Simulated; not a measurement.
**Single-point calculation of TlCrTe₂ (part 2 of 2)**

Continued. System: TlCrTe₂ (4 atoms in the cell). Method: DFT LDA+U+J, scalar-relativistic, plane waves, PAW, U = 8 eV, J = 0.7 eV on Cr atom 1 d, spin-polarised; cutoff 420 eV, 5×5×3 k-mesh, Gaussian smearing of 0.05 eV, collinear spins. The structure derives from a Materials Project entry. It belongs to a series of runs on one base structure; here: random orbitals: random, fewer filling.

Geometry of the input (Å; fractional positions):
```
4.1098  0.0000  0.0000
-2.0549  3.5592  0.0000
0.0000  0.0000  7.9489
Cr 0.0000  0.0000  0.5000
Te 0.6667  0.3333  0.6833
Te 0.3333  0.6667  0.3167
Tl 0.0000  0.0000  0.0000
```

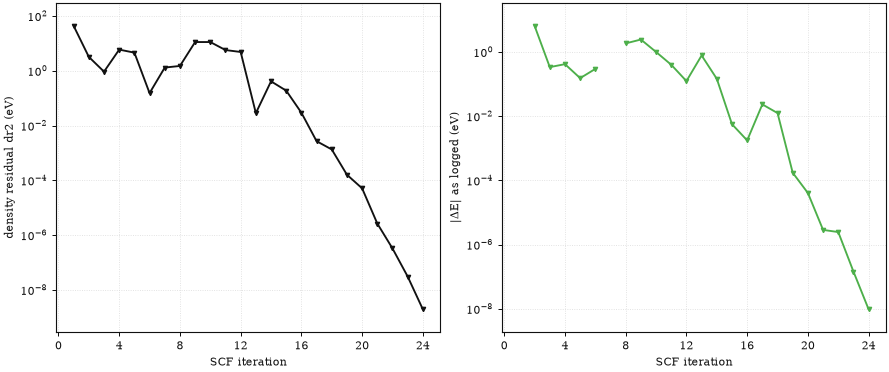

**Figure 1.** Convergence of the self-consistent field: density residual dr2 and size of the energy change against the SCF iteration. The residual falls unevenly and jumps up by a factor of two or more 4 times on the way down.

```
SCF converged after 24 iterations
an eigenvalue changed by more than its tolerance at an iteration that met the thresholds in force, so the SCF went on 1 time: the last check found none over its tolerance
Magnetization: 3.3424 μB (31.1712 up, 27.8288 down)
Absolute magnetization: 5.2910 μB (∫|ρ↑−ρ↓|, with the PAW one-centre terms)
Spin contamination: 0.8749 ħ² per cell (⟨S²⟩ above its minimum at these occupations)
Per-site moments (μB) at R_I (Å): [(3.933779352972493, 1.1485915594478653), (-0.28620867930744526, 1.1485915594478653), (-0.2862086793074454, 1.1485915594478655), (-0.0532279486226534, 1.4270055665768566)]
Free energy (F): -28121.144078 eV
Harris-Foulkes:  -28121.144078 eV  (|F-HF|=1.06e-9)
Internal energy: -28121.141754 eV  (E = F + TS)
E sigma→0 (E₀):  -28121.142916 eV
Entropy (-TS):   -0.002325 eV (-0.581 meV/atom)
Fermi energy:    8.722922 eV
--- Per-component energies (eV) ---
  E_band       = -800.895889
  E_kinetic    = 1039.404084
  E_local      = -5894.917138  (includes V_loc(G=0)·N_el)
  E_nonlocal   = -196.187925
  E_hartree    = 3039.875536
  E_xc         = -612.879214
  E_vxc        = -527.501512  (∫ρ·V_xc dr)
  E_hubbard    = 2.053286  (on-site DFT+U / exact-exchange correction)
  E_vhub       = -13.731802  (the Hubbard potential's part of the band-sum identity)
  E_paw        = -20034.549249  (= ΣΔE_a)
  E_vpaw       = -1287.713408  (= ΣTr[D̂ρ^β])
  E_aug_tail   = -0.000012  (compensation charges beyond the density's cutoff)
  E_ewald      = -5465.522006
  E_core_change = 1.580886  (= ΣΔE_core)
  E_smearing   = -0.002325  (= −TS)
  E_closure    = -0.000000  (closes the sum)
  Σ components = -28121.144078   (vs F -28121.144078, Δ=0.00e0)
--- DFT+U+J on-site energies (Liechtenstein; fll double counting; per corrected site; eV) ---
  site 0 (l=d): U=8.0000  J=0.7000  Tr N=4.8872  E_int=72.267505  E_dc=70.214219  E_U=2.053286
--- Specified on-site occupations, and those of the state reported ---
  electrons in the specified blocks: 2.1000 specified, 4.8872 found
  site 0 (l=d) ↑: largest change of an orbital's occupation 0.9678; electrons 2.0000 specified, 4.6172 found; spectral distance 1.4935
  site 0 (l=d) ↓: largest change of an orbital's occupation 0.0821; electrons 0.1000 specified, 0.2700 found; spectral distance 0.1162
--- Forces (eV/Å), atoms counted from 1 ---
  atom   1  Cr     0.00000000     0.00000000     0.00000000
  atom   2  Te    -0.00000325     0.00000191     0.64053080
  atom   3  Te     0.00000325    -0.00000191    -0.64053080
  atom   4  Tl     0.00000000     0.00000000     0.00000000
  max |Σ_I F_I| component: 0.00e0 eV/Å
--- Stress (GPa, compression-positive) ---
        0.421687      -0.000023      -0.000014
       -0.000025       0.421676       0.000004
       -0.000015       0.000003      -1.987335
  P = ⅓ Tr σ = -0.3813 GPa (-3.813 kbar)
--- Band table (eV; the first three rows and the last of 76) ---
  k-point 0 ↑: bands = ["-62.5102", "-34.2505", "-34.2505", "-34.2298", "-27.4871", "-27.4858", "-27.4853", "-27.4853", "-27.4786", "-27.4786", "-27.4457", "-27.4457", "-27.4425", "-27.4425", "-3.2409", "-2.3234", "-2.3234", "-2.2814", "-2.2361", "-2.2361", "-1.8626", "1.5586", "4.0331", "4.0331", "4.3359", "4.9996", "4.9996", "7.4834", "7.5006", "8.8422", "8.8422", "10.2350", "10.2350", "12.4529", "13.9842", "13.9842", "14.1673"]
  k-point 1 ↑: bands = ["-62.5103", "-34.2505", "-34.2505", "-34.2298", "-27.4871", "-27.4859", "-27.4853", "-27.4853", "-27.4786", "-27.4786", "-27.4457", "-27.4457", "-27.4425", "-27.4425", "-3.1580", "-2.3530", "-2.3233", "-2.3233", "-2.2358", "-2.2358", "-1.9874", "2.1866", "3.6874", "4.0331", "4.0331", "4.9925", "4.9925", "6.3374", "8.9082", "8.9082", "9.3688", "10.1736", "10.1736", "12.1328", "12.8761", "13.9619", "13.9619"]
  k-point 2 ↑: bands = ["-62.5099", "-34.2516", "-34.2508", "-34.2298", "-27.4867", "-27.4862", "-27.4846", "-27.4835", "-27.4800", "-27.4791", "-27.4449", "-27.4441", "-27.4430", "-27.4418", "-2.9248", "-2.3955", "-2.3063", "-2.2840", "-2.2438", "-2.2418", "-1.6971", "1.9752", "3.7388", "4.2298", "4.4469", "4.9036", "4.9065", "6.2796", "7.9482", "8.2120", "8.2638", "9.0484", "10.1122", "11.9130", "12.7446", "13.4605", "13.6460"]
  k-point 37 ↓: bands = ["-58.6843", "-30.5159", "-30.5151", "-30.4780", "-27.5538", "-27.5534", "-27.5506", "-27.5477", "-27.5477", "-27.5454", "-27.5155", "-27.5145", "-27.5144", "-27.5131", "-2.6572", "-2.3538", "-2.3244", "-2.2973", "-2.2524", "-2.0761", "-1.6375", "2.8689", "5.2228", "5.7245", "6.4826", "6.9257", "7.5156", "8.3062", "10.9255", "11.8494", "12.5653", "13.8654", "14.3572", "14.6153", "14.9585", "14.9845", "15.4155"]
Occupation matrices written to [file]
--- Löwdin populations: 4 sites ---
  site symbol       q [e]    m [muB]
     0     Cr     13.4669     4.4158
     1     Te     16.1542    -0.5224
     2     Te     16.1542    -0.5224
     3     Tl     13.0510    -0.0708
  spilling = 0.002945 (of n_electrons = 59.000000)
--- Occupation matrices: 1 shell (run DFT+U table (all-electron-ortho-atomic); ε = 1.21e-3) ---
  Cr0 d_3D: site group D3d (-3m)
  Cr0 d_3D up     Tr n = 4.6172  λ = 0.824 0.824 0.987 0.991 0.991  [2× yz 0.32 (Eg 1.00) Eg(1.00) | z2 1.00 (T2g 1.00) A1g(1.00) | 2× x2-y2 0.32 (T2g 1.00) Eg(1.00)]
  Cr0 d_3D dn     Tr n = 0.2700  λ = 0.021 0.023 0.023 0.102 0.102  [z2 1.00 (T2g 1.00) A1g(1.00) | 2× x2-y2 0.31 (T2g 1.00) Eg(1.00) | 2× yz 0.31 (Eg 1.00) Eg(1.00)]
  specified occupation → Cr0 d_3D up: matrix, ‖Δ‖_F = 1.5775, Tr Δ = -2.6172, displaced = 1.4165, d_λ = 1.4935; orbital distance = 1.3418
  specified occupation → Cr0 d_3D dn: matrix, ‖Δ‖_F = 0.1162, Tr Δ = -0.1700, displaced = 0.0850, d_λ = 0.1162; orbital distance = 0.0000
  Tr n, λ and their labels are of the run-group-symmetrised matrices; stabiliser: 12 of 24 elements of G0×{1,Θ} (closed), max defect 7.6e-6 at τ = 2.6e-4
```

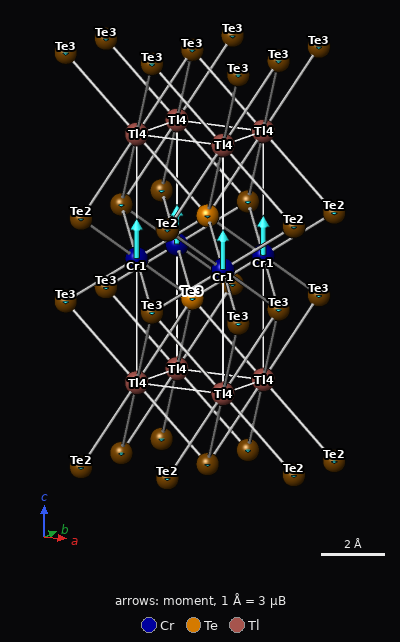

**Figure 2.** Magnetic moments of the sites as teal arrows (ball-and-stick view of the cell of the calculation, seen slightly off an axis; neighbours outside the cell are drawn fainter; atoms are numbered from 1 in the order of the input); small moments hardly show. The run is collinear, so the axis drawn is arbitrary. Site moments: Cr1 (3.93 μB); Te2, Te3 (−0.29 μB); Tl4 (−0.05 μB). They are counted near the atoms and needn't add up to the moment of the cell.

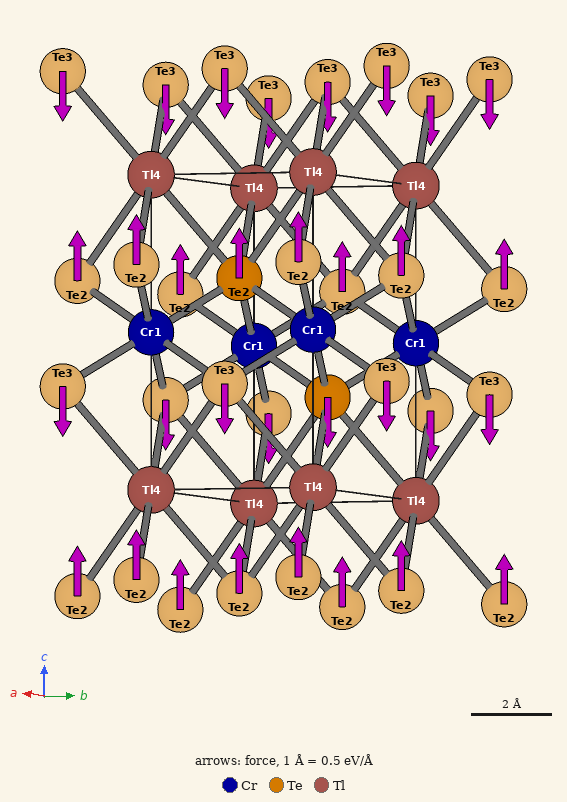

**Figure 3.** Forces on the atoms as pink arrows (ball-and-stick view of the cell of the calculation, seen at an oblique angle; neighbours outside the cell are drawn fainter; atoms are numbered from 1 in the order of the input). The largest act on Te2, Te3 (0.64 eV/Å). The geometry is not a stationary point of this energy.

### Key numbers

| quantity | value |
| --- | --- |
| outcome | converged |
| space group (tolerance 0.01 Å) | P-3m1 (164) |
| electrons treated | 59 |
| free energy | −28121.1441 eV |
| Fermi energy | 8.723 eV |
| gap on the k-point mesh | none (metallic) |
| net moment of the cell | 3.34 μB |
| integrated absolute moment | 5.29 μB |
| pressure | −0.38 GPa |
| largest force (length of the vector) | 0.641 eV/Å |
| wall time | 25 s (CPU time 48 s) |
| peak memory | 0.67 GiB |

### Remarks

Warnings of the run: the typed occupations were not kept; the occupation matrices lower the symmetry. Spin–orbit coupling is left out, which matters for Tl.

Hardware: 2 threads of Arm Neoverse V2. The host was shared, and the program was a development build.
